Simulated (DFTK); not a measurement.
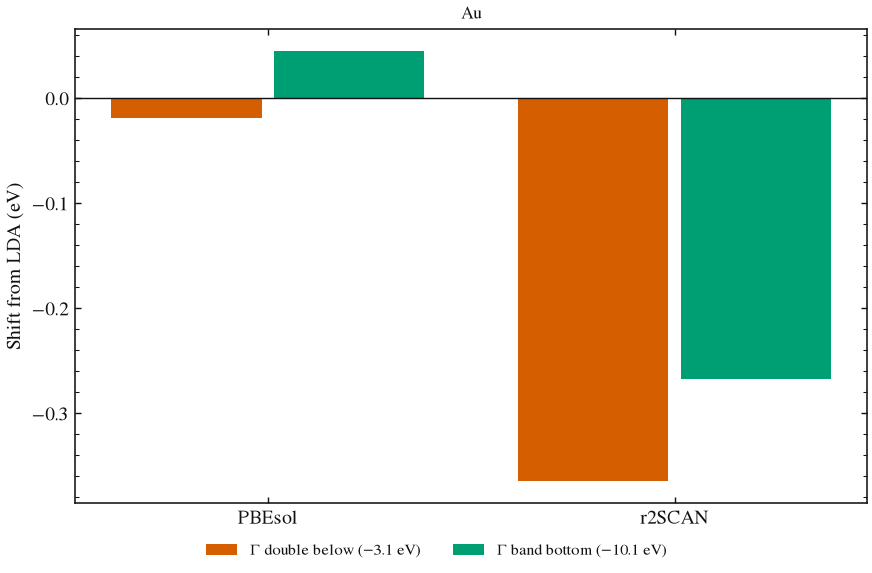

Levels near the Fermi level of fcc Au, space group Fm-3m (No. 225), 1 atom in the primitive cell (cubic a = 4.070 Å), a metal, by three methods on one cell, as shifts from LDA. Each level is counted from the Fermi level of its run and named by k point, degeneracy (spin aside) and side; the legend gives its LDA energy; the band bottom is the lowest valence level above the core-like shells.

**Which method departs most from LDA, and how?**

r2SCAN: it moves Γ double below by −0.37 eV and Γ band bottom by −0.27 eV. At these levels the other method stays within 0.04 eV of LDA.

**How does the occupied bandwidth compare?**

The Fermi level lies 10.14 eV (LDA), 10.09 eV (PBEsol) and 10.41 eV (r2SCAN) above the band bottom.

```csv
method,Γ double below (eV),Γ band bottom (eV)
LDA,−3.12,−10.14
PBEsol,−3.14,−10.09
r2SCAN,−3.48,−10.41
```

Settings. LDA: SG15 1.2 (PBE), 11×11×11 k mesh, 1225 eV cutoff, Fermi-Dirac smearing of 0.05 eV (DFTK). PBEsol: SG15 1.2 (PBE), 11×11×11 k mesh, 1225 eV cutoff, Fermi-Dirac smearing of 0.05 eV (DFTK 0.8.2). r2SCAN: SG15 1.2 (PBE), 11×11×11 k mesh, 1225 eV cutoff, Fermi-Dirac smearing of 0.05 eV (DFTK 0.8.2). No run carries moments or holds spin-orbit coupling.

The potentials were made for another functional. Spin-orbit coupling is left out, which matters for Au. The Fermi levels are those of this mesh and smearing.

Wall-clock times: LDA band structure, 2.7 min; PBEsol band structure, 2.8 min; r2SCAN band structure, 6.2 min. They ran on one thread of Intel Xeon Platinum 8259CL (Skylake/Cascade Lake). Launch command: `julia --threads=1 run.jl`. The times give a sense of scale, and aren't a controlled comparison. The hosts were shared with other jobs.
